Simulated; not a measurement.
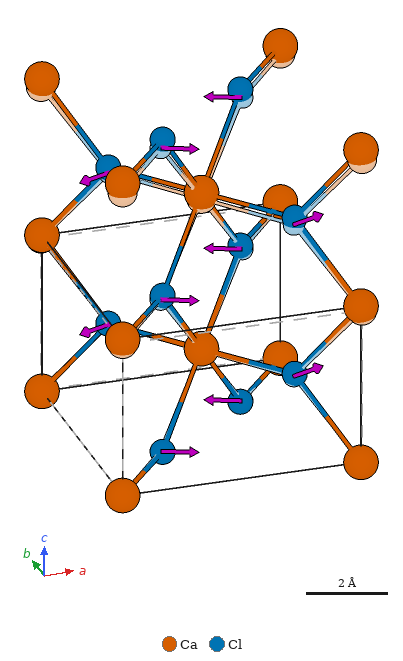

Crystalline CaCl$_{2}$ (set up in Pnnm), drawn pale, and a changed version of it, drawn solid. The purple arrows show how the atoms are displaced (without the part that the change of the cell carries along), magnified 20 times. Style: ball-and-stick. Shown: the cell of the calculation, repeated 1 × 1 × 2 with one cell outlined, from a free direction.

Method: DFT r2SCAN, scalar-relativistic, plane waves, PAW. Set-up: plane-wave cutoff 500 eV; k-point mesh 4 × 4 × 6; occupations gaussian; smearing width 0.02 eV; no spin polarisation.

Describe the change and its computed effect.

Answer. Uniaxial strain along c, +3.0 %, is applied. The a and b axes and the atoms are relaxed. The volume changes by +1.3 %, with a 6.251 → 6.224 Å (−0.4 %), b 6.490 → 6.409 Å (−1.2 %), c 4.153 → 4.277 Å (+3.0 %). The largest moves relative to the cell, 0.049 Å, are those of Cl atoms. Ca stays in place. Among the bonded contacts that change: Ca–Cl 2.744 → 2.737 to 2.766 Å. The space group stays Pnnm (No. 58). Energy change: +3.0 meV per atom. Pressure: 0.0 GPa before, −0.4 GPa after. The principal stresses (compression positive) are −1.2 GPa along c and none across it. The gap on the k-mesh goes from 6.02 to 6.04 eV.

Wall time of the runs with 6 atoms in the input, where recorded: r2SCAN single point, 23 s; r2SCAN cell relaxation, 1.9 min. They ran on one thread of Arm Neoverse V2. Each time covers all that its run computed. The hosts were shared, so the times are rough. The program was a development build.
